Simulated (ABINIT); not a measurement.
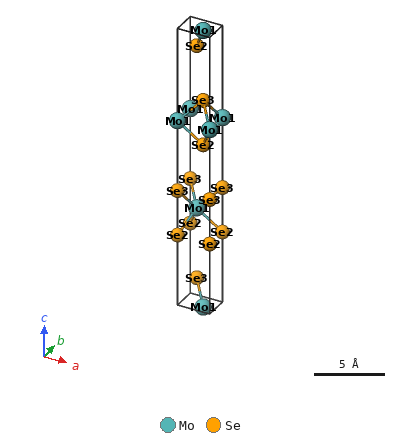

*The input geometry (ball-and-stick view of the cell 3 times as large as that of the calculation, set on its symmetry axes, seen slightly off an axis; atoms are numbered from 1 in the order of the input). An atom can appear more than once, as a periodic image.*

Near neighbours in the periodic cell (some may lie outside the picture): Mo has 6 Se at 2.53 Å; Se has 3 Mo at 2.53 Å.

# Band-structure run, with input and output: MoSe2 (part 1 of 3)

MoSe2 (R3m, 3 atoms in the cell), computed with Kohn-Sham DFT of a periodic cell, r2SCAN, JTH PAW PBE v2.0, no spin polarisation (ABINIT 10.8.3).

The structure derives from a Materials Project entry.

**Input file**
```
# Datasets: ground state, then fixed potential
ndtset 2

# Pseudopotentials
pp_dirpath "./"
pseudos "Mo.GGA_PBE-JTH.xml, Se.GGA_PBE-JTH.xml"

# Structure
acell 3*1.0
rprim
     3.1370747462     1.8111909492    12.9631175411
    -3.1370747462     1.8111909492    12.9631175411
     0.0000000000    -3.6223818984    12.9631175411
ntypat 2
znucl 42 34
natom 3
typat 1 2 2
xred
     0.6667599600     0.6667599600     0.6667599600
     0.2530624500     0.2530624500     0.2530624500
     0.4138445900     0.4138445900     0.4138445900

# Plane-wave basis
ecut 18.0
pawecutdg 36.0

# Exchange and correlation
ixc -497498
usekden 1
pawxcdev 0

# Bands and occupations
occopt 3
tsmear 0.05 eV

# SCF cycle
nstep 100

# Output
iomode 3
prtwf 0
prteig 0
prtebands 0
enunit 1
prtden1 1
prtkden1 1

# Dataset 1
kptopt1 1
ngkpt1 9 9 9
nshiftk1 1
shiftk1 0.0 0.0 0.0
nband1 17
tolvrs1 1.0e-7

# Dataset 2: bands along G-L-B1
iscf2 -2
getden2 1
getkden2 1
nband2 23
nbdbuf2 4
tolwfr2 1.0e-11
kptopt2 -2
ndivsm2 5
prteig2 1
prtvol2 -3
kptbounds2
     0.0000000000     0.0000000000     0.0000000000
     0.5000000000     0.0000000000     0.0000000000
     0.5000000000     0.1796808914    -0.1796808914
```

Machine: 1 thread of Arm Neoverse V2, 24 GiB of memory available, shared host.

Command:
```bash
abinit run.abi > log 2>&1
```

**Log**
```
.Version 10.8.3 of ABINIT
 DATASET    1 : space group R3 m (#160); Bravais hR (rhombohedral)
================================================================================
 Values of the parameters that define the memory need for DATASET  1.
     intxc =       0    ionmov =       0      iscf =      17    lmnmax =      18
     lnmax =       6     mgfft =      54  mpssoang =       3    mqgrid =    3001
     natom =       3  nloc_mem =       2    nspden =       1   nspinor =       1
    nsppol =       1      nsym =       6    n1xccc =       1    ntypat =       2
    occopt =       3   xclevel =       2
       mpw =        1642          nfft =      157464          nkpt =          85
 PAW method is used; the additional fine FFT grid is defined by:
   mgfftf=        75    nfftf =    421875
================================================================================
================================================================================

 DATASET    2 : space group R3 m (#160); Bravais hR (rhombohedral)
================================================================================
 Values of the parameters that define the memory need for DATASET  2.
     intxc =       0    ionmov =       0      iscf =      -2    lmnmax =      18
     lnmax =       6     mgfft =      54  mpssoang =       3    mqgrid =    3001
     natom =       3  nloc_mem =       2    nspden =       1   nspinor =       1
    nsppol =       1      nsym =       6    n1xccc =       1    ntypat =       2
    occopt =       3   xclevel =       2
       mpw =        1630          nfft =      157464          nkpt =          14
 PAW method is used; the additional fine FFT grid is defined by:
   mgfftf=        75    nfftf =    421875
================================================================================
================================================================================

--------------------------------------------------------------------------------
------------- Echo of variables that govern the present computation ------------
--------------------------------------------------------------------------------
 -outvars: echo values of preprocessed input variables --------
            acell      1.0000000000E+00  1.0000000000E+00  1.0000000000E+00 Bohr
              amu      9.59400000E+01  7.89600000E+01
             ecut      1.80000000E+01 Hartree
           enunit           1
           getden1          0
           getden2          1
          getkden1          0
          getkden2          1
             iscf1         17
             iscf2         -2
              ixc     -497498
           jdtset        1    2
           kptopt1          1
           kptopt2         -2
         kptrlatt        9    0    0      0    9    0      0    0    9
          kptrlen1     5.64673454E+01
          kptrlen2     3.00000000E+01
            natom           3
            nband1         17
            nband2         23
           nbdbuf1          0
           nbdbuf2          4
           ndtset           2
           ndivsm1          0
           ndivsm2          5
            ngfft          54      54      54
          ngfftdg          75      75      75
             nkpt1         85
             nkpt2         14
            nstep         100
             nsym           6
           ntypat           2
           occopt           3
        pawecutdg      3.60000000E+01 Hartree
         pawxcdev           0
        prtebands           0
           prteig1          0
           prteig2          1
          prtkden           1
           prtvol1          0
           prtvol2         -3
            prtwf           0
            rprim      3.1370747462E+00  1.8111909492E+00  1.2963117541E+01
                      -3.1370747462E+00  1.8111909492E+00  1.2963117541E+01
                       0.0000000000E+00 -3.6223818984E+00  1.2963117541E+01
           shiftk1     0.00000000E+00  0.00000000E+00  0.00000000E+00
           shiftk2     5.00000000E-01  5.00000000E-01  5.00000000E-01
          spgroup         160
           tolvrs1     1.00000000E-07
           tolvrs2     0.00000000E+00
           tolwfr1     0.00000000E+00
           tolwfr2     1.00000000E-11
           tsmear      1.83746611E-03 Hartree
            typat      1  2  2
          usekden           1
           useylm           1
           xangst      2.7317756135E-16 -4.2070266370E-17  1.3721492678E+01
                      -1.2546551891E-17  1.5486554397E-17  5.2078630437E+00
                      -8.9175279604E-18 -1.3568598143E-16  8.5166564462E+00
            xcart      5.1623077469E-16 -7.9501281483E-17  2.5929863200E+01
                      -2.3709546898E-17  2.9265346444E-17  9.8414348538E+00
                      -1.6851685565E-17 -2.5640934402E-16  1.6094148192E+01
             xred      6.6675996000E-01  6.6675996000E-01  6.6675996000E-01
                       2.5306245000E-01  2.5306245000E-01  2.5306245000E-01
                       4.1384459000E-01  4.1384459000E-01  4.1384459000E-01
            znucl       42.00000   34.00000

================================================================================

 chkinp: Checking input parameters for consistency, jdtset=   1.

 chkinp: Checking input parameters for consistency, jdtset=   2.

================================================================================
== DATASET  1 ==================================================================

--- !DatasetInfo
iteration_state: {dtset: 1, }
dimensions: {natom: 3, nkpt: 85, mband: 17, nsppol: 1, nspinor: 1, nspden: 1, mpw: 1642, }
cutoff_energies: {ecut:  18.0, pawecutdg:  36.0, }
electrons: {nelect:   2.60000000E+01, charge:   0.00000000E+00, occopt:   3.00000000E+00, tsmear:   1.83746611E-03, }
meta: {optdriver: 0, ionmov: 0, optcell: 0, iscf: 17, paral_kgb: 0, }
...

 Real(R)+Recip(G) space primitive vectors, cartesian coordinates (Bohr,Bohr^-1):
 R(1)=  3.1370747  1.8111909 12.9631175  G(1)=  0.1593842  0.0920205  0.0257140
 R(2)= -3.1370747  1.8111909 12.9631175  G(2)= -0.1593842  0.0920205  0.0257140
 R(3)=  0.0000000 -3.6223819 12.9631175  G(3)=  0.0000000 -0.1840410  0.0257140
 Unit cell volume ucvol=  4.4192627E+02 bohr^3
 Angles (23,13,12)=  2.69559218E+01  2.69559218E+01  2.69559218E+01 degrees

 Coarse grid specifications (used for wave-functions):

 getcut: wavevector=  0.0000  0.0000  0.0000  ngfft=  54  54  54
         ecut(hartree)=     18.000   => boxcut(ratio)=   2.10071

 Fine grid specifications (used for densities):

 getcut: wavevector=  0.0000  0.0000  0.0000  ngfft=  75  75  75
         ecut(hartree)=     36.000   => boxcut(ratio)=   2.03554

--- Pseudopotential description ------------------------------------------------
- pspini: atom type   1  psp file is ./Mo.GGA_PBE-JTH.xml
 Pseudopotential format is: paw10
 basis_size (lnmax)=  6 (lmn_size= 18), orbitals=   0   0   1   1   2   2
 Spheres core radius: rc_sph= 2.20740211
 Shapefunction is SIN type: shapef(r)=[sin(pi*r/rshp)/(pi*r/rshp)]**2
 Radius for shape functions =  1.91008465
 Compensation charge density is not taken into account in XC energy/potential

- pspini: atom type   2  psp file is ./Se.GGA_PBE-JTH.xml
 Pseudopotential format is: paw10
 basis_size (lnmax)=  4 (lmn_size=  8), orbitals=   0   0   1   1
 Spheres core radius: rc_sph= 2.21132333
 Shapefunction is BESSEL type: shapef(r,l)=aa(1,l)*jl(q(1,l)*r)+aa(2,l)*jl(q(2,l)*r)
 Radius for shape functions =  2.00656599
 Compensation charge density is not taken into account in XC energy/potential

   2.34250664E+03                                ecore*ucvol(ha*bohr**3)
--------------------------------------------------------------------------------

================================================================================

--- !BeginCycle
iteration_state: {dtset: 1, }
solver: {iscf: 17, nstep: 100, nline: 4, wfoptalg: 10, }
tolerances: {tolvrs: 1.00E-07, }
...

     iter   Etot(hartree)      deltaE(h)  residm     nres2
 ETOT  1  -53.336179980274    -5.334E+01 7.955E-01 4.273E+01
 ETOT  2  -53.313686748425     2.249E-02 2.626E-02 1.234E+01
 ETOT  3  -53.307719655688     5.967E-03 3.040E-03 1.848E+00
 ETOT  4  -53.307832413342    -1.128E-04 4.631E-04 3.150E-01
 ETOT  5  -53.307664846884     1.676E-04 1.993E-05 3.241E-02
 ETOT  6  -53.307637882243     2.696E-05 1.763E-05 1.280E-02
 ETOT  7  -53.307630646418     7.236E-06 9.170E-07 3.664E-04
 ETOT  8  -53.307631376125    -7.297E-07 2.795E-07 9.680E-05
 ETOT  9  -53.307631506861    -1.307E-07 1.018E-08 4.681E-06
 ETOT 10  -53.307631523945    -1.708E-08 2.801E-09 9.984E-07
 ETOT 11  -53.307631524978    -1.033E-09 1.043E-09 9.326E-08

 At SCF step   11       nres2   =  9.33E-08 < tolvrs=  1.00E-07 =>converged.

Result for kinetic energy density :

--------------------------------------------------------------------------------
 Total kinetic energy density [Ha/Bohr^3]
)     Maximum=    5.4332E-01  at reduced coord.    0.6667    0.6667    0.6667
)     Minimum=    7.2622E-04  at reduced coord.    0.8400    0.8400    0.8267
   Integrated=    1.6554E+01
--------------------------------------------------------------------------------

 Cartesian components of stress tensor (hartree/bohr^3)
  sigma(1 1)= -1.46271557E-05  sigma(3 2)=  0.00000000E+00
  sigma(2 2)= -1.46271559E-05  sigma(3 1)=  0.00000000E+00
  sigma(3 3)= -1.22050662E-05  sigma(2 1)=  0.00000000E+00

--- !ResultsGS
iteration_state: {dtset: 1, }
comment   : Summary of ground state results
lattice_vectors:
- [  3.1370747,   1.8111909,  12.9631175, ]
- [ -3.1370747,   1.8111909,  12.9631175, ]
- [  0.0000000,  -3.6223819,  12.9631175, ]
lattice_lengths: [  13.45972,   13.45972,   13.45972, ]
lattice_angles: [ 26.956,  26.956,  26.956, ] # degrees, (23, 13, 12)
lattice_volume:   4.4192627E+02
convergence: {deltae: -1.033E-09, res2:  9.326E-08, residm:  1.043E-09, diffor: null, }
etotal    :  -5.33076315E+01
entropy   :   0.00000000E+00
fermie    :   1.48111718E-01
cartesian_stress_tensor: # hartree/bohr^3
- [ -1.46271557E-05,   0.00000000E+00,   0.00000000E+00, ]
- [  0.00000000E+00,  -1.46271559E-05,   0.00000000E+00, ]
- [  0.00000000E+00,   0.00000000E+00,  -1.22050662E-05, ]
pressure_GPa:   4.0659E-01
xred      :
- [  6.6676E-01,   6.6676E-01,   6.6676E-01, Mo]
- [  2.5306E-01,   2.5306E-01,   2.5306E-01, Se]
- [  4.1384E-01,   4.1384E-01,   4.1384E-01, Se]
cartesian_forces: # hartree/bohr
- [  1.39571703E-20,   3.03570371E-22,   3.99099545E-04, ]
- [ -5.15174890E-20,   4.07011386E-20,  -5.05697793E-04, ]
- [  3.75603187E-20,  -4.10047090E-20,   1.06598249E-04, ]
force_length_stats: {min:   1.06598249E-04, max:   5.05697793E-04, mean:   3.37131862E-04, }
...

 Integrated electronic density in atomic spheres:
 ------------------------------------------------
 Atom  Sphere_radius  Integrated_density
    1        2.20740         11.23485149
    2        2.21132          4.01575675
    3        2.21132          4.01590632

================================================================================

 ----iterations are completed or convergence reached----

 Mean square residual over all n,k,spin=   66.104E-13; max=  10.430E-10
 reduced coordinates (array xred) for    3 atoms
       0.666759960000      0.666759960000      0.666759960000
       0.253062450000      0.253062450000      0.253062450000
       0.413844590000      0.413844590000      0.413844590000
 rms dE/dt=  4.8886E-03; max dE/dt=  6.6792E-03; dE/dt below (all hartree)
    1      -0.005049838979     -0.005049838979     -0.005049838979
    2       0.006679155269      0.006679155269      0.006679155269
    3      -0.001258110293     -0.001258110293     -0.001258110293

 cartesian coordinates (angstrom) at end:
    1      0.00000000000000    -0.00000000000000    13.72149267771873
    2     -0.00000000000000     0.00000000000000     5.20786304366651
    3     -0.00000000000000    -0.00000000000000     8.51665644619468

 cartesian forces (hartree/bohr) at end:
    1      0.00000000000000     0.00000000000000     0.00039909954490
    2     -0.00000000000000     0.00000000000000    -0.00050569779342
    3      0.00000000000000    -0.00000000000000     0.00010659824852
 frms,max,avg= 2.1765771E-04 5.0569779E-04   0.000E+00  0.000E+00 -9.545E-06 h/b

 cartesian forces (eV/Angstrom) at end:
    1      0.00000000000000     0.00000000000000     0.02052252374146
    2     -0.00000000000000     0.00000000000000    -0.02600402607343
    3      0.00000000000000    -0.00000000000000     0.00548150233197
 frms,max,avg= 1.1192409E-02 2.6004026E-02   0.000E+00  0.000E+00 -4.908E-04 e/A
 length scales=  1.000000000000  1.000000000000  1.000000000000 bohr
              =  0.529177210544  0.529177210544  0.529177210544 angstroms
 Fermi (or HOMO) energy (eV) =   4.03033   Average Vxc (eV)= -10.93803
 Eigenvalues (   eV  ) for nkpt=  85  k points:
 kpt#   1, nband= 17, wtk=  0.00137, kpt=  0.0000  0.0000  0.0000 (reduced coord)
 -59.64978  -33.04093  -32.88556  -32.88556  -11.69323  -10.43063   -2.79310    0.87058
   0.87058    1.88429    1.88429    2.25146    2.65627    6.13449    6.13449    6.44554
   6.44554
 prteigrs : prtvol=0 or 1, do not print more k-points.

--- !EnergyTerms
iteration_state     : {dtset: 1, }
comment             : Components of total free energy in Hartree
kinetic             :  1.65536274123662E+01
hartree             :  3.31601901478954E+01
xc                  : -1.59324176312079E+01
Ewald energy        : -5.23287738336114E+01
psp_core            :  5.30067302631042E+00
local_psp           : -8.95191607449540E+01
PAW spherical_terms :  4.94582685998130E+01
internal            : -5.33075930233883E+01
'-kT*entropy'       : -4.43952597624732E-09
total_energy        : -5.33075930278278E+01
total_energy_eV     : -1.45057350372379E+03
...

--- !EnergyTermsDC
iteration_state     : {dtset: 1, }
comment             : '"Double-counting" decomposition of free energy'
band_energy         : -1.29729639460387E+01
Ewald energy        : -5.23287738336114E+01
psp_core            :  5.30067302631042E+00
xc_dc               : -3.63442423284974E+01
PAW spherical_terms :  4.30376755612986E+01
internal            : -5.33076315205384E+01
'-kT*entropy'       : -4.43952597624732E-09
total_energy_dc     : -5.33076315249779E+01
total_energy_dc_eV  : -1.45057455128461E+03
...

--- !EnergyTermsWithPAWCore
iteration_state     : {dtset: 1, }
comment             : 'Components of total free energy, including PAW core contributions'
Total energy        : -8.91037860989258E+03
Total energy DC     : -8.91037864838973E+03
Total energy (eV)   : -2.42463753951714E+05
Total energy DC (eV): -2.42463754999275E+05
...

 Cartesian components of stress tensor (hartree/bohr^3)
  sigma(1 1)= -1.46271557E-05  sigma(3 2)=  0.00000000E+00
  sigma(2 2)= -1.46271559E-05  sigma(3 1)=  0.00000000E+00
  sigma(3 3)= -1.22050662E-05  sigma(2 1)=  0.00000000E+00

-Cartesian components of stress tensor (GPa)         [Pressure=  4.0659E-01 GPa]
- sigma(1 1)= -4.30345779E-01  sigma(3 2)=  0.00000000E+00
- sigma(2 2)= -4.30345785E-01  sigma(3 1)=  0.00000000E+00
- sigma(3 3)= -3.59085445E-01  sigma(2 1)=  0.00000000E+00

================================================================================
== DATASET  2 ==================================================================
```
